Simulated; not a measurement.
B24N23 (charge +1): single-point calculation (part 2 of 2)

B24N23 (defect cell, 47 atoms in the cell, total charge +1); DFT PBE, scalar-relativistic, plane waves, PAW, spin-polarised; cutoff 420 eV, 2×2×2 k-mesh, Gaussian smearing of 0.05 eV, collinear spins. The structure derives from a Materials Project entry.

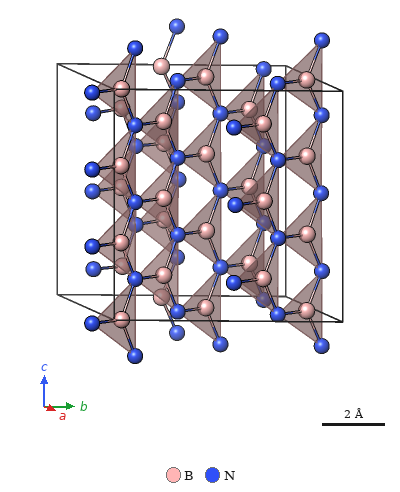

**Figure 1.** The input geometry (polyhedral view of the cell of the calculation, seen slightly off an axis; polyhedra are completed across the faces of the cell).

**Output, continued**
```
--- Forces (eV/Å), atoms counted from 1 ---
  atom   1  B      0.02104485     0.16680921    -0.06001559
  atom   2  B      0.02866393     0.38059031     0.01156900
  atom   3  B      0.24328111     0.15794985    -0.00305173
  atom   4  B     -0.14373014    -0.10613505    -0.06194965
  atom   5  B     -0.45974484     0.26490018     0.00811600
  atom   6  B      0.02333321     0.17897323     0.06548123
  atom   7  B     -0.31744193    -0.21453169    -0.00117733
  atom   8  B     -0.02064216     0.01080368    -0.03131086
  atom   9  B     -0.01544009    -0.28759119    -0.00314728
  atom  10  B     -0.02390185     0.01593372     0.03147227
  atom  11  B      0.02051009     0.00285811    -0.50380090
  atom  12  B     -1.45032871    -0.82546625     0.09004938
  atom  13  B     -0.13471318    -0.10160755     0.06326019
  atom  14  B      0.22498004    -0.13058695    -0.00503398
  atom  15  B     -0.25976386     0.15289343    -0.00371187
  atom  16  B     -0.00618501    -0.18138785    -0.01228785
  atom  17  B      1.42644533    -0.83068734     0.05570219
  atom  18  B     -0.01577471    -0.17089263     0.00229672
  atom  19  B     -0.00829908     1.67145259    -0.14987449
  atom  20  B      0.01566856    -0.02488209     0.50297914
  atom  21  B      0.30026860    -0.26184839    -0.00474833
  atom  22  B      0.14170763     0.10262702    -0.00765325
  atom  23  B      0.15295106     0.09202094     0.00504669
  atom  24  B      0.37546968    -0.13182397    -0.00122317
  atom  25  N      0.12751999    -0.07026092    -0.17746412
  atom  26  N      0.12177828    -0.07440599     0.17499121
  atom  27  N     -0.52219355    -0.39177132     0.03711565
  atom  28  N     -0.14770100    -0.14667495    -0.21297225
  atom  29  N      0.08748661    -0.05021040     0.00373881
  atom  30  N     -0.06698214    -0.06824946     0.01841708
  atom  31  N     -0.65299150    -0.24705605     0.01245785
  atom  32  N     -0.07381208    -0.07036683    -0.02541061
  atom  33  N      0.53933287    -0.45189377     0.02761794
  atom  34  N      0.07844976     0.65110026    -0.03245766
  atom  35  N     -0.02476528     0.01271656    -0.05937820
  atom  36  N     -0.07839107    -0.05960570    -0.00360142
  atom  37  N     -0.13403496    -0.15094380     0.20404234
  atom  38  N      0.02450887     0.09910993     0.02160986
  atom  39  N     -0.27229885     0.15854204     0.00559067
  atom  40  N      0.02629082     0.09179073    -0.02453121
  atom  41  N      0.18673620    -0.10993190    -0.01026661
  atom  42  N      0.05949243     0.19318221    -0.19603670
  atom  43  N      0.01267641     0.09746803     0.00320395
  atom  44  N     -0.02066910     0.01179092     0.06040151
  atom  45  N     -0.10906244     0.69071444    -0.02676265
  atom  46  N      0.66089141    -0.24413219    -0.00768739
  atom  47  N      0.05938344     0.19871533     0.22039545
  max |Σ_I F_I| component: 3.63e-6 eV/Å
--- Band table (eV; the first three rows and the last of 16) ---
  k-point 0 ↑: bands = ["-12.3169", "-11.5688", "-11.2561", "-11.0501", "-10.9796", "-10.5747", "-10.5617", "-10.5442", "-10.1400", "-10.0935", "-10.0139", "-9.9471", "-9.8561", "-9.5261", "-9.3233", "-9.3025", "-9.2607", "-9.2478", "-8.8840", "-8.7013", "-8.5995", "-8.0493", "-8.0450", "-3.4674", "-3.2081", "-2.8792", "-2.5220", "-2.5154", "-2.2648", "-2.1921", "-2.0911", "-1.9837", "-1.8592", "-1.7242", "-1.7183", "-1.6719", "-1.6652", "-1.5804", "-1.5046", "-1.2351", "-1.2191", "-1.0176", "-0.9496", "-0.0369", "0.1548", "0.4065", "0.4238", "0.4595", "0.7724", "0.8012", "0.9585", "1.1071", "1.1245", "1.2002", "1.2436", "1.2640", "1.3342", "1.7282", "1.7385", "1.7527", "1.7546", "1.8023", "1.8026", "1.8512", "2.0294", "2.0480", "2.0733", "2.1224", "2.2153", "2.2702", "2.3001", "2.8053", "2.9545", "2.9686", "3.3201", "3.3725", "3.4198", "3.4233", "3.5176", "3.8112", "3.9343", "3.9596", "3.9679", "3.9721", "4.0148", "4.0733", "4.5795", "4.5856", "4.6321", "5.0465", "5.1597", "5.8159", "5.8211", "8.0468", "9.4051", "9.6700", "9.6922", "9.6987", "10.0493", "10.9251", "11.0081", "11.3575", "11.4770", "11.5162", "11.6368", "11.7366", "11.9915", "12.0096", "12.0275", "12.0338", "12.4206", "13.5561", "13.6755", "13.8484", "14.1162", "14.1628", "14.2038", "14.3012", "14.4308", "14.4593", "14.8919", "15.5054", "15.6364", "15.7235", "15.8067", "15.8294", "15.8943", "15.9418", "16.2223", "16.2952", "16.5125", "16.5419", "16.5600", "16.5673", "16.7160", "16.7790", "16.9861", "17.4740", "17.5132", "17.6475", "17.7023"]
  k-point 1 ↑: bands = ["-11.9897", "-11.8821", "-11.2087", "-11.1704", "-10.9953", "-10.7781", "-10.7262", "-10.4236", "-10.2362", "-10.2193", "-10.1729", "-10.1547", "-9.4770", "-9.3467", "-9.2850", "-9.1397", "-8.9452", "-8.7380", "-8.7201", "-8.6421", "-8.6253", "-8.3976", "-8.3274", "-3.5604", "-3.3722", "-3.1796", "-3.0371", "-2.9636", "-2.9553", "-2.8907", "-2.5591", "-2.5399", "-1.9634", "-1.6652", "-1.6429", "-1.5906", "-0.6851", "-0.4241", "-0.4193", "-0.3708", "-0.2648", "-0.2087", "-0.0849", "0.0870", "0.0990", "0.2477", "0.3537", "0.3763", "0.3957", "0.3992", "0.3996", "0.4594", "0.4828", "1.1995", "1.2610", "1.3341", "1.4794", "1.6943", "1.8308", "1.8440", "1.9601", "1.9778", "1.9935", "2.0319", "2.1628", "2.1758", "2.2759", "2.2877", "2.3171", "2.5671", "2.6046", "2.6759", "2.7286", "2.7479", "2.7539", "2.7891", "3.0721", "3.1356", "3.2111", "3.4505", "3.4854", "3.7656", "3.8305", "3.8877", "4.3410", "4.3590", "4.4479", "4.9512", "4.9909", "5.2282", "5.3929", "5.4032", "5.5178", "8.0556", "8.8468", "9.6295", "9.9009", "9.9274", "9.9912", "10.4257", "10.5526", "10.5583", "10.8712", "11.2495", "11.4213", "11.4613", "11.8778", "12.0118", "12.4380", "12.5035", "13.3322", "13.3420", "13.4085", "13.8519", "13.8857", "13.8997", "13.9333", "14.9754", "15.0486", "15.3721", "15.9083", "15.9144", "15.9241", "16.3555", "16.6058", "16.6533", "16.6659", "16.9062", "16.9909", "17.0140", "17.0343", "17.1234", "17.2465", "17.3497", "17.3525", "17.3605", "17.3771", "17.3987", "17.4480", "17.4571", "17.4663"]
  k-point 2 ↑: bands = ["-11.9965", "-11.9676", "-11.3422", "-11.3403", "-10.8223", "-10.5404", "-10.5217", "-10.4079", "-10.0172", "-9.9324", "-9.9274", "-9.9167", "-9.9113", "-9.6540", "-9.3227", "-9.3187", "-9.1656", "-9.0766", "-9.0303", "-8.4523", "-8.4497", "-8.4487", "-8.4447", "-3.4857", "-2.7796", "-2.6844", "-2.6600", "-2.5247", "-2.2098", "-2.2009", "-2.1991", "-2.1927", "-2.0224", "-1.8149", "-1.6762", "-1.6481", "-1.1700", "-1.1156", "-0.8235", "-0.7247", "-0.7153", "-0.5211", "-0.5111", "-0.5099", "-0.5056", "-0.1823", "-0.1566", "-0.0120", "0.0279", "0.0497", "0.0546", "0.0861", "0.2068", "1.5033", "1.5082", "1.5842", "1.7203", "1.7256", "1.8059", "1.9105", "1.9244", "1.9395", "2.0969", "2.1015", "2.1639", "2.2072", "2.3974", "2.4314", "2.4350", "2.4373", "2.4636", "2.6007", "2.7869", "3.0114", "3.3500", "3.4511", "3.4570", "3.4715", "3.7183", "3.7848", "3.8578", "3.9217", "4.0394", "4.0402", "4.2832", "4.3439", "4.3468", "4.4311", "4.5153", "5.2121", "5.4198", "5.4483", "5.4745", "8.0674", "9.4267", "9.5690", "10.1729", "10.2548", "10.3753", "10.6897", "11.1827", "11.2105", "11.2221", "11.2507", "11.3923", "11.6167", "12.5008", "12.5449", "12.5798", "12.6161", "12.7039", "12.9902", "13.0852", "13.3589", "13.5257", "13.5635", "13.5919", "14.7540", "14.8725", "14.9084", "14.9876", "15.0435", "15.1208", "15.4831", "15.6901", "15.7389", "15.8189", "16.0077", "16.0259", "16.0481", "16.3523", "16.6216", "16.7345", "17.0423", "17.0591", "17.2465", "17.3257", "17.4221", "17.4990", "17.6348", "17.6801"]
  k-point 7 ↓: bands = ["-11.9030", "-11.7709", "-11.3468", "-11.2834", "-11.0494", "-10.8456", "-10.7999", "-10.5400", "-10.1528", "-10.0975", "-10.0830", "-10.0663", "-9.4524", "-9.3558", "-9.2735", "-9.1262", "-8.9356", "-8.7690", "-8.7537", "-8.6344", "-8.6189", "-8.3992", "-8.3342", "-3.5659", "-3.3876", "-3.1750", "-3.0843", "-2.9021", "-2.8850", "-2.8007", "-2.6503", "-2.5890", "-1.9719", "-1.6597", "-1.6466", "-1.5950", "-0.7013", "-0.4205", "-0.2534", "-0.1931", "-0.0700", "0.0625", "0.0771", "0.2763", "0.3645", "0.4009", "0.4074", "0.4399", "0.4421", "0.4493", "0.4590", "0.6721", "0.8134", "0.9577", "1.0551", "1.1770", "1.1966", "1.2163", "1.2413", "1.2607", "1.3405", "1.4695", "1.4860", "1.8365", "1.8406", "1.8833", "2.0155", "2.0392", "2.0528", "2.0671", "2.2047", "2.3092", "3.1153", "3.1674", "3.1934", "3.3741", "3.8117", "3.8851", "3.8941", "3.9061", "3.9124", "4.0006", "4.0290", "4.1411", "4.2249", "4.4731", "4.7279", "4.7734", "4.8384", "5.0765", "5.0788", "5.3260", "5.3908", "8.0954", "8.9161", "9.5274", "9.8754", "9.9252", "10.1347", "10.4525", "10.6431", "10.6465", "10.8992", "11.5181", "11.5362", "11.5702", "11.5960", "11.6507", "13.5538", "13.5616", "13.6386", "14.0343", "14.1317", "14.1556", "14.1575", "14.2956", "14.4411", "14.4731", "14.4933", "14.4984", "14.6104", "14.7102", "14.7206", "14.8364", "15.3559", "15.6140", "15.6560", "16.5943", "16.6813", "16.7078", "17.0216", "17.3202", "17.3247", "17.3789", "17.4502", "17.4922", "17.4948", "17.5679", "17.7061", "17.7457", "17.7751"]
--- Löwdin populations: 47 sites ---
  site symbol       q [e]    m [muB]
     0      B      2.6154     0.0000
     1      B      2.5710    -0.0000
     2      B      2.5744    -0.0000
     3      B      2.6156     0.0000
     4      B      2.5659    -0.0000
     5      B      2.6157     0.0000
     6      B      2.5710    -0.0000
     7      B      2.6141     0.0000
     8      B      2.5744    -0.0000
     9      B      2.6142     0.0000
    10      B      2.6331     0.0000
    11      B      2.6278    -0.0000
    12      B      2.6154     0.0000
    13      B      2.5812    -0.0000
    14      B      2.5697    -0.0000
    15      B      2.6176     0.0000
    16      B      2.6549    -0.0000
    17      B      2.6174     0.0000
    18      B      2.6280    -0.0000
    19      B      2.6331     0.0000
    20      B      2.5749    -0.0000
    21      B      2.6177     0.0000
    22      B      2.6174     0.0000
    23      B      2.5749    -0.0000
    24      N      5.3294    -0.0000
    25      N      5.3293    -0.0000
    26      N      5.2958     0.0000
    27      N      5.3297    -0.0000
    28      N      5.3055     0.0000
    29      N      5.3306    -0.0000
    30      N      5.2956     0.0000
    31      N      5.3303    -0.0000
    32      N      5.2944     0.0000
    33      N      5.2958     0.0000
    34      N      5.3309    -0.0000
    35      N      5.3125     0.0000
    36      N      5.3297    -0.0000
    37      N      5.3304    -0.0000
    38      N      5.3104     0.0000
    39      N      5.3305    -0.0000
    40      N      5.3018     0.0000
    41      N      5.3298    -0.0000
    42      N      5.3125     0.0000
    43      N      5.3309    -0.0000
    44      N      5.2956     0.0000
    45      N      5.2944     0.0000
    46      N      5.3296    -0.0000
  spilling = 0.006612 (of n_electrons = 186.000000)
--- Bader charges: 47 sites ---
  site symbol  charge [e]  shift [e]    m [muB]
     0      B      2.2226     0.0005     0.0000
     1      B      2.2145     0.0005     0.0000
     2      B      2.2367     0.0005     0.0000
     3      B      2.2226     0.0005     0.0000
     4      B      2.2122     0.0005     0.0000
     5      B      2.2225     0.0005     0.0000
     6      B      2.2145     0.0005     0.0000
     7      B      2.2232     0.0005     0.0000
     8      B      2.2367     0.0005     0.0000
     9      B      2.2232     0.0005     0.0000
    10      B      2.2117     0.0005     0.0000
    11      B      1.6789     0.0007     0.0000
    12      B      2.2226     0.0005     0.0000
    13      B      2.2241     0.0005     0.0000
    14      B      2.2335     0.0005     0.0000
    15      B      2.2214     0.0005     0.0000
    16      B      1.6154     0.0006     0.0000
    17      B      2.2215     0.0005     0.0000
    18      B      1.6785     0.0007     0.0000
    19      B      2.2117     0.0005     0.0000
    20      B      2.2183     0.0005     0.0000
    21      B      2.2215     0.0005     0.0000
    22      B      2.2214     0.0005     0.0000
    23      B      2.2183     0.0005     0.0000
    24      N     -2.2166     0.0005     0.0000
    25      N     -2.2164     0.0005     0.0000
    26      N     -2.1805     0.0006     0.0000
    27      N     -2.2174     0.0005     0.0000
    28      N     -2.1935     0.0005     0.0000
    29      N     -2.2142     0.0005     0.0000
    30      N     -2.1827     0.0006     0.0000
    31      N     -2.2138     0.0005     0.0000
    32      N     -2.1846     0.0007     0.0000
    33      N     -2.1805     0.0006     0.0000
    34      N     -2.2149     0.0005     0.0000
    35      N     -2.1831     0.0005     0.0000
    36      N     -2.2173     0.0005     0.0000
    37      N     -2.2139     0.0005     0.0000
    38      N     -2.1964     0.0005     0.0000
    39      N     -2.2142     0.0005     0.0000
    40      N     -2.1872     0.0006     0.0000
    41      N     -2.2173     0.0005     0.0000
    42      N     -2.1831     0.0005     0.0000
    43      N     -2.2150     0.0005     0.0000
    44      N     -2.1826     0.0006     0.0000
    45      N     -2.1848     0.0007     0.0000
    46      N     -2.2174     0.0005     0.0000
  estimated error of the sums over rays = 5.1e-4 e
```

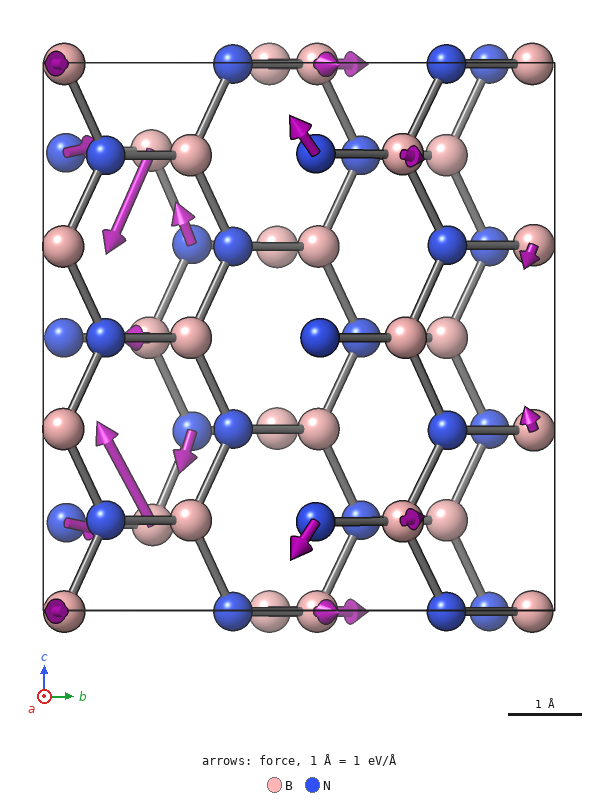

**Figure 2.** Forces on the atoms as pink arrows (ball-and-stick view of the cell of the calculation, along the a axis); the smallest are left out. The largest act on B19 (1.68 eV/Å); B12 (1.67 eV/Å); B17 (1.65 eV/Å); N33, N45, N46 (0.70 eV/Å), among others. Atoms are counted from 1 in the order of the input and aren't labelled in the picture. The geometry is not a stationary point of this energy.

Time and hardware: the run behind this (47 atoms in its input) took 2.3 min of wall time on 4 threads of AMD EPYC 7R13 (Zen 3), with a peak memory of 1.8 GiB. The command was `dft run input.yaml --threads 4 --pin off --max-ram 10240MiB --backend cpu --events-out ev --progress --plain --runs-dir out`. The host was shared, so the time is rough. The program was a development build.
